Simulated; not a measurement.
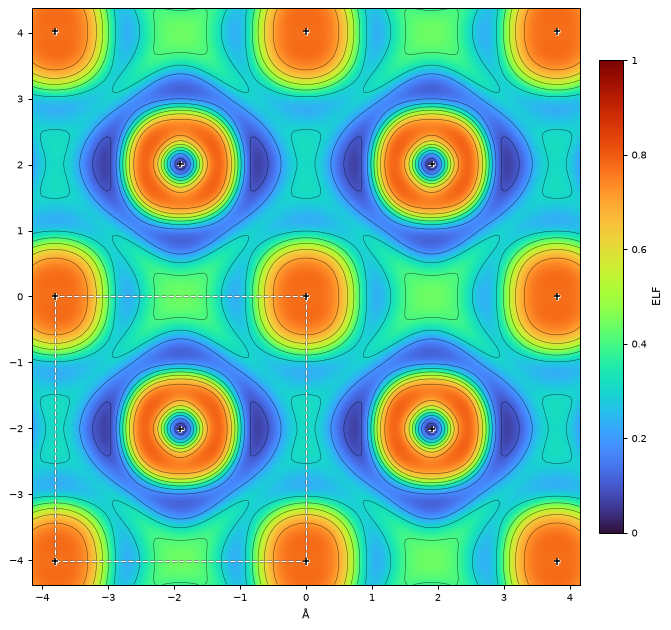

The electron localisation function on a plane through atoms (crosses mark nuclei in the plane).

These are results of an electronic-structure code, Kohn-Sham DFT of a periodic cell, r2SCAN50, built-in PAW, not measurements.

Candidates:
A. NbRh, a = 2.84 Å, b = 2.84 Å, c = 3.81 Å, α = 90.00°, β = 90.00°, γ = 90.00°. Space group P4/mmm; computed pressure about −6 GPa in this cell.
B. MnRh, a = 3.04 Å, b = 3.04 Å, c = 3.04 Å, α = 90.00°, β = 90.00°, γ = 90.00°. Space group Pm-3m; spin-polarised.
C. InPd, a = 3.27 Å, b = 3.27 Å, c = 3.27 Å, α = 90.00°, β = 90.00°, γ = 90.00°. Space group Pm-3m; a structure from a database of computed crystals, not necessarily the ambient phase; computed pressure about −5 GPa in this cell.

Q: Which candidate gave the map?

A: Candidate A: NbRh on the (110) plane of the conventional cell, which holds Rh and Nb. Nb–Rh (2.77 Å): the ELF is about 0.30 at the midpoint (no shared electron pair shows on this line).

Timing: 3 timed runs behind this (r2SCAN50 single point; inputs of 2 atoms) took 16 to 57 s of wall time each, on one NVIDIA H100 GPU, with 2 threads of AMD EPYC 7R13 (Zen 3). The hosts were shared with other jobs. The program was a development build.
